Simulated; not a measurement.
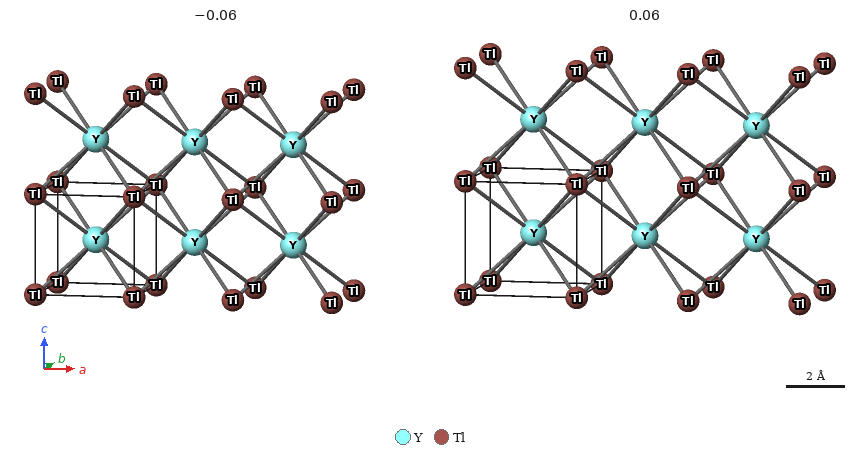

A crystal of YTl (set up in Pm-3m), under equal strain along all axes (cell held, atoms fixed by symmetry), with energies (extrapolated to zero smearing) counted from the relaxed crystal, which is the row at zero. The picture shows the first and the last member. Style: ball-and-stick. Shown: the cell of the calculation, repeated 3 × 1 × 2 with one cell outlined, slightly off an axis.

Computed with an electronic-structure code: DFT PBEsol, scalar-relativistic, plane waves, PAW. Set-up: plane-wave cutoff 420 eV; k-point mesh 14 × 14 × 14; occupations gaussian; smearing width 0.1 eV; no spin polarisation.

```csv
strain,energy (meV/atom),a (Å)
−0.06,205.64,3.512
−0.04,?,?
−0.02,18.60,3.661
0.0,0.00,3.736
0.02,17.89,3.811
0.04,64.33,3.885
0.06,134.38,3.960
```

> One row is withheld. What does the calculation give there?

A parabola through three neighbouring rows (−0.06, −0.02, 0.0) gives, with Lagrange weights, (0.3333)(205.64) + (1.0000)(18.60) + (−0.3333)(0.00) = 87.14 meV/atom. The calculation gives 83.50 meV/atom (a = 3.586 Å). The estimate is 3.64 meV/atom too high. From the first member to the last: Y–Y 3.512 → 3.960 Å, Tl–Y 3.041 → 3.429 Å.

The whole series:

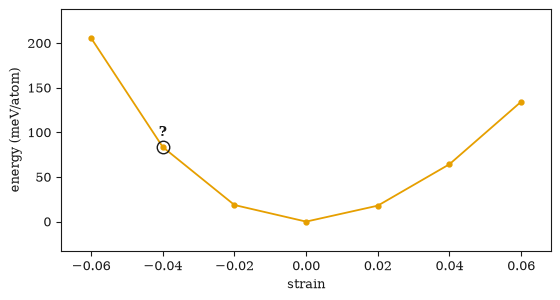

Whether another phase lies lower wasn't checked.

Time and hardware: 7 of the runs behind this (PBEsol single point; inputs of 2 atoms) needed 3 to 6.3 s of wall time each (median 4.2 s), on one thread of Arm Neoverse V1 or Arm Neoverse V2. Launch command: `dft run input.yaml --threads 1 --pin off --max-ram 2560MiB --backend cpu --events-out ev --progress --plain --runs-dir out`. The hosts were shared with other jobs. The program was a development build.
